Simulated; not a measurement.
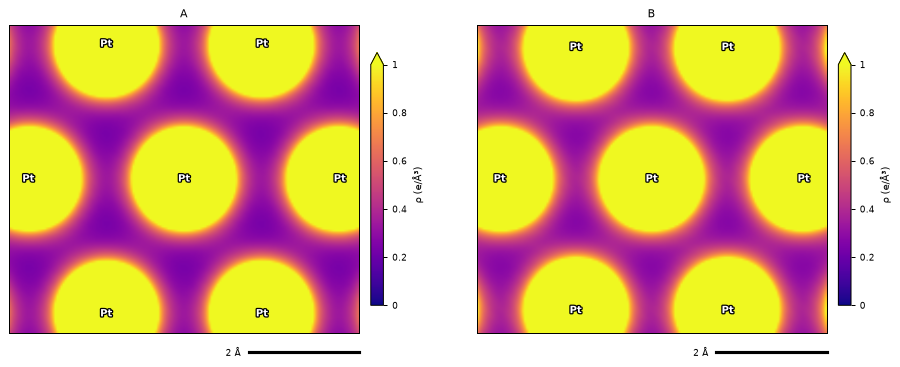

Pt. The valence pseudo-density of two cells that differ in size and shape, on the (001) plane of each (indices in the axes of the calculation cell), at one length scale and on one colour scale; one has 15.8 and the other 17.3 Å³ an atom.

Method: DFT PBE, scalar-relativistic, plane waves, PAW.

In a PAW calculation such maps are meaningful between the atoms, not at the nuclei.

The larger cell:

```xyz
2
Lattice="2.8265 0.0000 0.0000 -1.4133 2.4479 0.0000 0.0000 0.0000 5.0095" Properties=species:S:1:pos:R:3 pbc="T T T"
Pt    1.4133    0.8159    3.7571
Pt    0.0000    1.6319    1.2524
```

The smaller cell: a = 2.759 Å, b = 2.759 Å, c = 4.781 Å, α = 90.00°, β = 90.00°, γ = 120.00°.

**Which is the denser cell? Describe the effect of the change.**

Panel B is the smaller cell, by 9 % in volume. From the larger cell to the smaller, the shortest Pt–Pt contact goes from 2.83 to 2.76 Å, and the density at its midpoint from 0.34 to 0.39 e/Å³; the pressure goes from −17 to 0.0 GPa.

Wall-clock times with 2 atoms in the input: PBE fixed-volume relaxation, 29 s; PBE cell relaxation, 38 s. They ran on one thread of Arm Neoverse V1. Each time covers all that its run computed. The hosts were shared, and the program was a development build.
